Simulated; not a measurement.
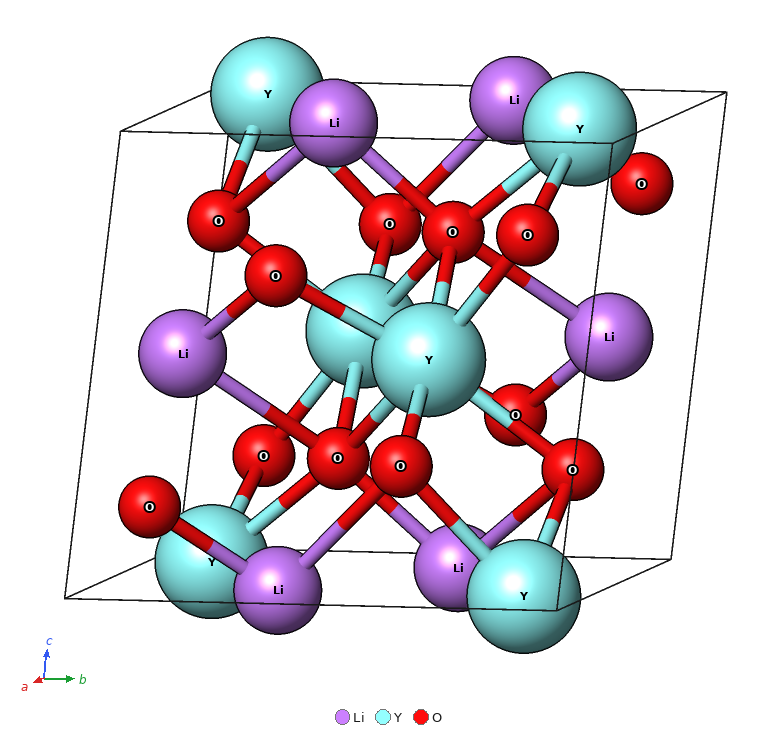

The image is a ball-and-stick drawing of a crystal, viewed slightly off an axis. The edges of the conventional unit cell are marked. Cell: a = 6.20 Å, b = 6.27 Å, c = 6.30 Å, α = 90.00°, β = 118.80°, γ = 90.00°.

Note that this is a structure as deposited in the Crystallography Open Database, scaled to 104.2 % of the listed volume, and that it hasn't been relaxed. It went into a calculation with the program.

### What can be read from this drawing?

The solid is LiYO2. The structure has P2_1/c (No. 14) symmetry and a primitive monoclinic lattice. Cell content: 4 Li, 4 Y, 8 O, that is 4 formula units. With all contacts inside bonding distance counted, the coordination numbers are Li 4, Y 6 and O 5.

Computational set-up: unnamed code, DFT, PAW plane waves, PBE, a cutoff energy of 420 eV, Brillouin-zone sampling on a 5×4×5 mesh, Fermi-Dirac smearing of 0.1 eV, no spin polarisation.

### What does the calculation say: metal or gapped?

An insulator at this level, with a gap of 4.10 eV on the k-mesh.

### State the Bader charges by element.

Li +0.89 e; Y +2.12 e; O -1.51 e.

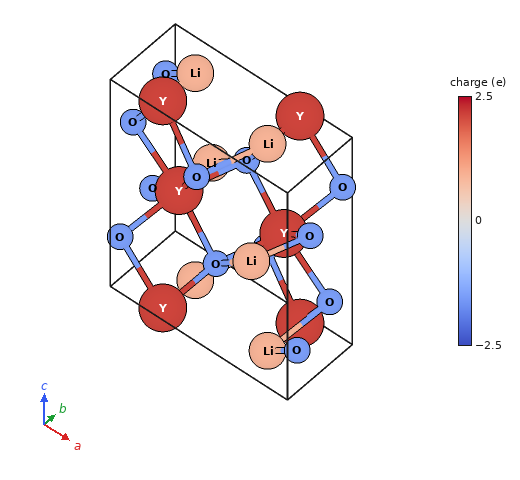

The atoms coloured by those charges. The run's cell of 16 atoms is drawn.

### Is this the optimised geometry for these settings?

No. The largest force is 0.71 eV/Å, on O. The pressure is -4.3 GPa, so the cell would contract. The stress isn't hydrostatic: its largest component is 6.0 GPa in size.

The run behind this (16 atoms in its input) needed 3.1 min of wall time on one thread (processor not recorded). Command: `dft run input.yaml --threads 1 --pin off --max-ram 2560MiB --backend cpu --events-out ev --progress --plain --runs-dir out`. The program was a development build.
